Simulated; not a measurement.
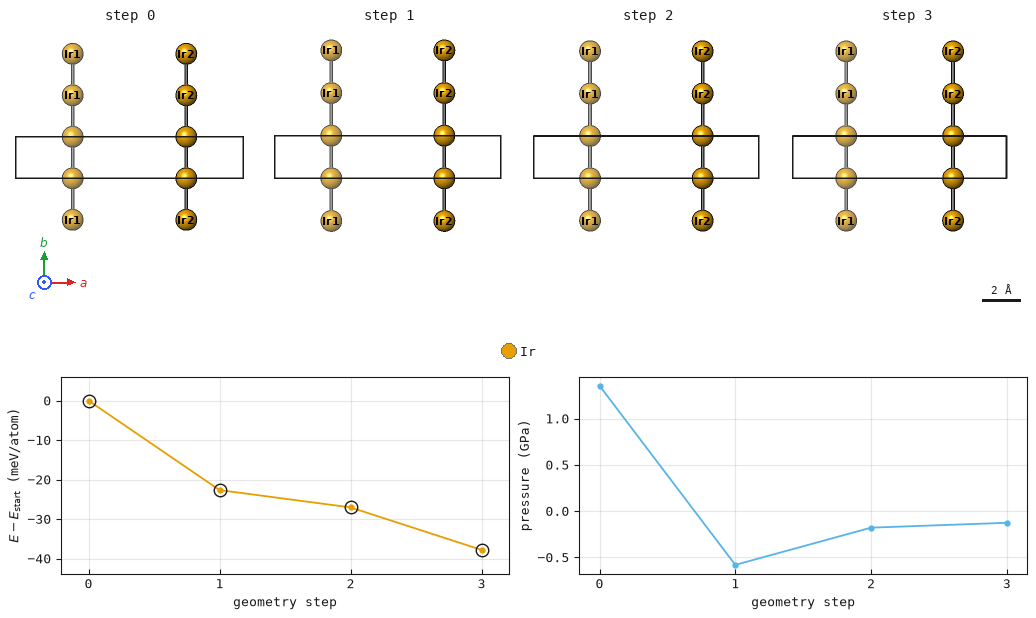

Frames of a relaxation of solid Ir (set up in Pmma), marked on the history of the run. A ball-and-stick model of the cell of the calculation, repeated 1 × 2 × 1 with one cell outlined, seen along the c axis.

The calculation used DFT PBE+D3(BJ), scalar-relativistic, plane waves, PAW.

The input:
```yaml
crystal:
  lattice:
    - [12.23845525, 0.0, 0.0]
    - [0.0, 2.23343126, 0.0]
    - [0.0, 0.0, 7.1930008]
  atoms:
    - { symbol: Ir, position: [0.25, 0.0, 0.1639884], spin: 1.06 }
    - { symbol: Ir, position: [0.75, 0.0, 0.8360116], spin: 1.06 }
basis:
  ecutwfc: 420
kpoints:
  mp_grid: { grid: [4, 18, 6] }
hamiltonian:
  xc: pbe
  dispersion: d3bj
scf:
  occupations: { method: gaussian, width: 0.1 }
output:
  forces: true
  stress: true
  eigenvalues: true
  populations: true
magnetization:
  spin_polarized: true
relax:
  adjacent_minimum: "off"
  f_tol: 0.005
  max_steps: 80
  cell: { stress_tol: 0.05 }
```

Launched with:
```bash
dft run input.yaml --threads 1 --pin off --max-ram 2560MiB --backend cpu --events-out ev --progress --plain --runs-dir out
```

### What happens along the run?

The run was cut off at its time limit before it had confirmed the relaxation, so the last structure need not be the relaxed one. The largest moves relative to the cell, 0.13 Å, are those of Ir1 and Ir2. Ir1 goes along −c. Cell: a 12.238 → 11.503 Å (−6.0 %), b 2.233 → 2.277 Å (+1.9 %), c 7.193 → 6.859 Å (−4.6 %). Volume −8.6 %. Near-neighbour distances that change, for instance: Ir1–Ir1 2.233 → 2.277 Å. The space group stays Pmma (No. 51). The energy falls by 37.8 meV per atom in 3 geometry steps. The largest force component goes from 0.0045 to 0.0071 eV/Å. Pressure: 1.36 GPa at the start and −0.13 GPa at the end. From step 0 to 1: Ir atoms move most (0.04 Å), volume +1.7 %, energy −22.7 meV per atom. From step 1 to 2: Ir atoms move most (0.04 Å), volume −1.4 %, energy −4.4 meV per atom. From step 2 to 3: Ir atoms move most (0.05 Å), volume −8.9 %, energy −10.8 meV per atom.

Timing: the PBE+D3(BJ) cell relaxation behind this (2 atoms in its input) was stopped at its time limit after 7.6 min of wall time on one thread of Intel Xeon Platinum 8259CL (Skylake/Cascade Lake), with a peak memory of 1.1 GiB. The host was shared, and the program was a development build.
